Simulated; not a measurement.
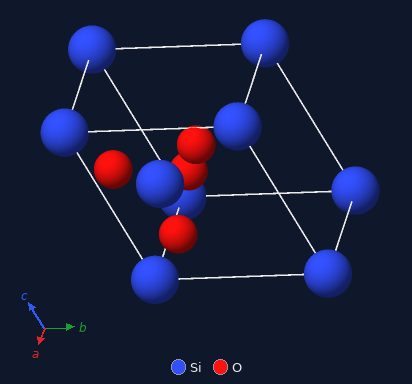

We look at a spheres-only model of the crystal from a general direction. Lines trace the edges of the simulation cell.

The input:
```yaml
crystal:
  lattice:
    - [-2.4624994597, 2.4624994597, 3.6436694316]
    - [2.4624994597, -2.4624994597, 3.6436694316]
    - [2.4624994597, 2.4624994597, -3.6436694316]
  atoms:
    - { symbol: Si, position: [0.0, 0.0, 0.0] }
    - { symbol: Si, position: [0.75, 0.25, 0.5] }
    - { symbol: O, position: [0.9294098054, 0.6698671914, 0.8492769968] }
    - { symbol: O, position: [0.3301328086, 0.2691441882, 0.3492769968] }
    - { symbol: O, position: [0.7308558118, 0.1698671914, 0.1507230032] }
    - { symbol: O, position: [0.8301328086, 0.0705901946, 0.6507230032] }
basis:
  ecutwfc: 420
kpoints:
  mp_grid: { grid: [8, 8, 8] }
hamiltonian:
  xc: lda
scf:
  occupations: { method: gaussian, width: 0.05 }
output:
  forces: true
  stress: true
  eigenvalues: true
```
Run as:
```sh
dft run input.yaml --threads 1 --pin off --max-ram 2560MiB --backend cpu --events-out ev --progress --plain --runs-dir out
```

Method: DFT LDA, scalar-relativistic, plane waves, PAW; an energy cutoff of 420 eV, Brillouin-zone sampling on an 8×8×8 mesh, Gaussian smearing of 0.05 eV, no spin polarisation.

How large a gap does the method give, if there is one?

Answer. An insulator at this level, with a gap of 5.02 eV on the k-mesh (the true edges may lie between mesh points, so the gap can be somewhat smaller).

Give the pressure and its sign.

Answer. The computed pressure is 15.7 GPa (compressed: it would expand). The stress isn't hydrostatic: its largest component is 24.3 GPa in size.

Provenance: a structure as deposited in the Crystallography Open Database. The cell was then strained or its atoms displaced on purpose. It was run through an electronic-structure code as a DFT input.

At this level of theory the run's own cell isn't at rest (compressed, at 16 GPa and force components up to 11.1 eV/Å), so its distances can differ from those at equilibrium, the more so the softer the solid.

The LDA single point behind this (6 atoms in its input) took 13 s on one thread of Intel Xeon 6975P-C (Granite Rapids), with a peak memory of 0.52 GiB. The host was shared, and the program was a development build.
